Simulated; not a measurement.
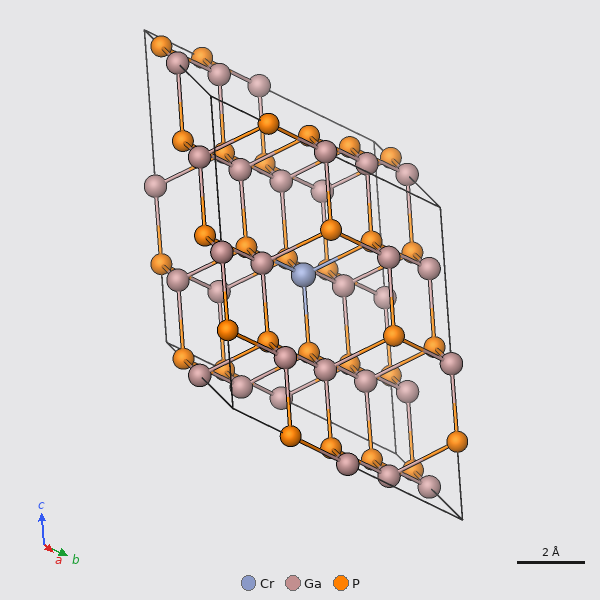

An orthographic ball-and-stick view of the structure, slightly off an axis. Atoms at the boundary of the supercell (the box) are drawn once for each face, edge or corner they touch. The host is GaP, in a cell of 32 sites, and the cell carries a charge of -1.

Question: What defect is present?

Answer: Chromium on a gallium site (a substitutional impurity). It is bonded to four P in a tetrahedral arrangement at about 2.4 Å.

Method used: DFT PBE, scalar-relativistic, plane waves, PAW. It ran with a basis cut at 420 eV, a 2×2×2 sampling of the Brillouin zone, Gaussian smearing of 0.01 eV, collinear spins.

Question: Is the defect spin-polarised?

Answer: Yes, 4.0 μB in the cell.

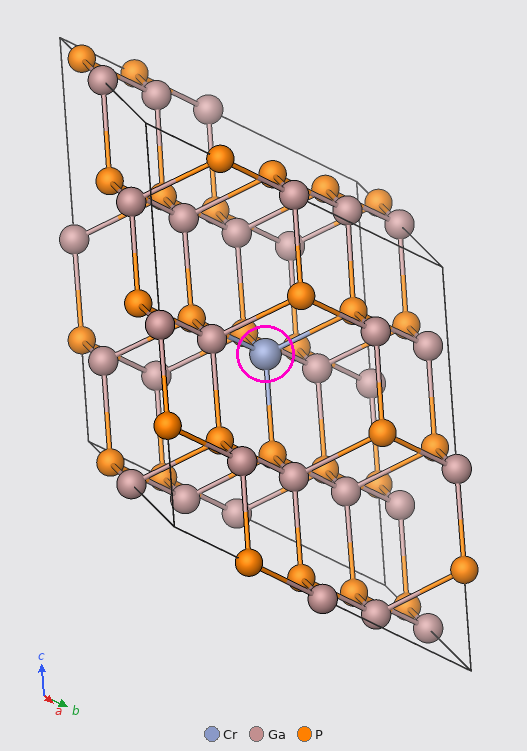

The same cell with a ring at the defect's site.

The atoms were relaxed in the host's cell with DFT PBE, scalar-relativistic, plane waves, PAW.

Timing: a run of the PBE relaxation behind this (32 atoms in its input) took 2.5 min (wall time) on 4 threads of Arm Neoverse V1, with a peak memory of 2.4 GiB. The machine was shared, and the program was a development build.
